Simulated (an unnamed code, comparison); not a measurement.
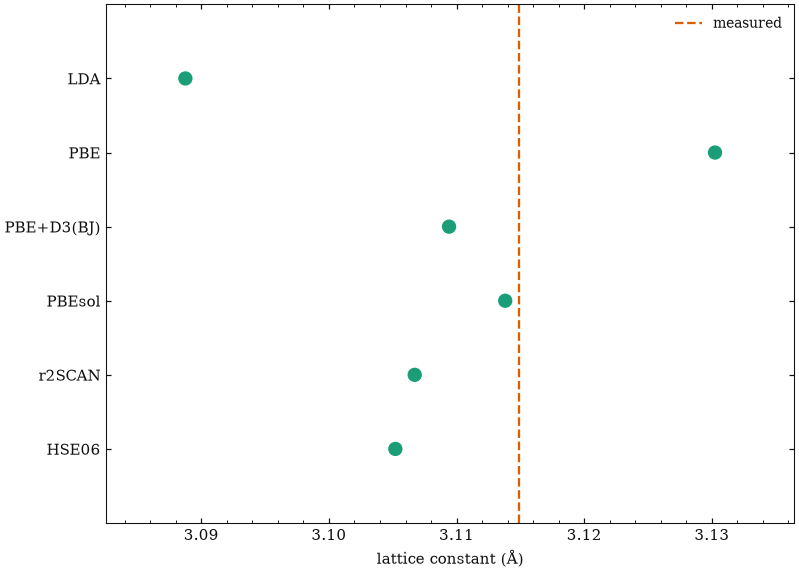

Calculation (unnamed code): density functional and related methods for the ideal system with static nuclei, beside a published experiment.

**Figure.** Lattice constant a (P6_3mc, standard setting) by several levels of theory beside the measured value for AlN (wurtzite), space group P6_3mc (No. 186).

The measurement: X-ray diffraction.

Settings: LDA: 420 eV, k mesh 9×9×6, own relaxed cell; PBE: 420 eV, k mesh 9×9×6, own relaxed cell; PBE+D3(BJ): 420 eV, k mesh 9×9×6, own relaxed cell; PBEsol: 420 eV, k mesh 9×9×6, own relaxed cell; r2SCAN: 500 eV, k mesh 9×9×6, own relaxed cell; HSE06: 420 eV, k mesh 6×6×4, own relaxed cell.

The measured value is 3.1149 Å. Nearest: PBEsol. From nearest to farthest: PBEsol 3.114 (under 0.05 % off); PBE+D3(BJ) 3.109 (−0.2 %); r2SCAN 3.107 (−0.3 %); HSE06 3.105 (−0.3 %); PBE 3.130 (+0.5 %); LDA 3.089 (−0.8 %) (values in Å). The measurement lies within the span of the levels: LDA falls short and PBE overshoots, the usual pattern of over- and underbinding.

Keep in mind: about the measurement: hot-pressed polycrystalline ceramic stabilized with Y2O3; authors attribute deviation from the standard to deformation distortions; about the measurement and the calculation: same cell edge of the same wurtzite phase; static computed cell against a ceramic, presumably at room temperature; runs made as convergence tests (coarser mesh, lower cutoff, thinner slab) are left out here.

Notes kept with the whole set of runs made for this paper; some concern runs or levels that aren't shown here:
- Warning in the output of PBE, cutoff lowered to 240 eV probe on 6×6×4, PBE, cutoff lowered to 240 eV relax on 9×9×6, PBE, cutoff lowered to 240 eV tight on 9×9×6, PBE, cutoff lowered to 240 eV gamma on 9×9×6: Warning: basis.ecutwfc = 240 eV is below the records' recommended 420 eV, and the density's cutoff is lower with it unless basis.ecutrho_ratio is high enough to keep the records' density cutoff: compare with a run at a higher cutoff
- Warning in the output of PBE, coarse k mesh gamma on 3×3×2: WARN: field response: ε∞ stands inside a basis, on 6×6×4 points; the force constants stand on the 3×3×2 k-mesh, whose period is 8.65 times the interband length at k = (0.0000, 0.0000, 0.0000), direct gap 3.955 eV, under 14: take them and everything formed from them as unconverged, and compare with a denser kpoints.mp_grid
- With these PAW datasets hybrid functionals give less accurate pressures for W, Ta, Re, Os and Al, so hybrid cells of such compounds carry an extra error.
- The levels marked 'coarse k mesh' or 'cutoff lowered' are unconverged on purpose, to show what the saving costs.
- The runs used are flagged as follows: the cutoff lies below the one recommended for the datasets (PBE, cutoff lowered to 240 eV probe on 6×6×4, PBE, cutoff lowered to 240 eV relax on 9×9×6, PBE, cutoff lowered to 240 eV tight on 9×9×6, PBE, cutoff lowered to 240 eV gamma on 9×9×6); the k mesh is coarse for the response to a field (PBE, coarse k mesh gamma on 3×3×2).
- A check of the database entry that serves as start cell says: inner coordinate u about 0.002 short. It is no reference to that extent; relaxed levels don't depend on it.
- Finished on this crystal but giving none of the quantities compared: G0W0 on PBE, dielectric-dependent PBE0, Hartree-Fock.

Run times: 27 of the runs behind this (unnamed code) took 1 s to 3.6 min of wall time each (median 11 s), on 1 to 4 threads of various AMD EPYC, Arm Neoverse and Intel Xeon processors (where recorded). Among them: PBEsol single point (4 atoms), 1.2 s on one thread; r2SCAN single point (4 atoms), 1.9 s on 2 threads; PBE+D3(BJ) cell relaxation (4 atoms), 8.7 s on 2 threads; PBE cell relaxation (6 runs, 4 atoms), 1.4 to 24 s each on one thread; PBEsol phonon run, 55 s on 2 threads; r2SCAN phonon run, 2.3 min on 2 threads. Launch command of the longest: `dft run input.yaml --threads 1 --pin off --max-ram 2560MiB --backend cpu --events-out ev --progress --plain --runs-dir out`. This isn't a like-for-like benchmark. Some hosts were shared, and the unnamed code was a development build.
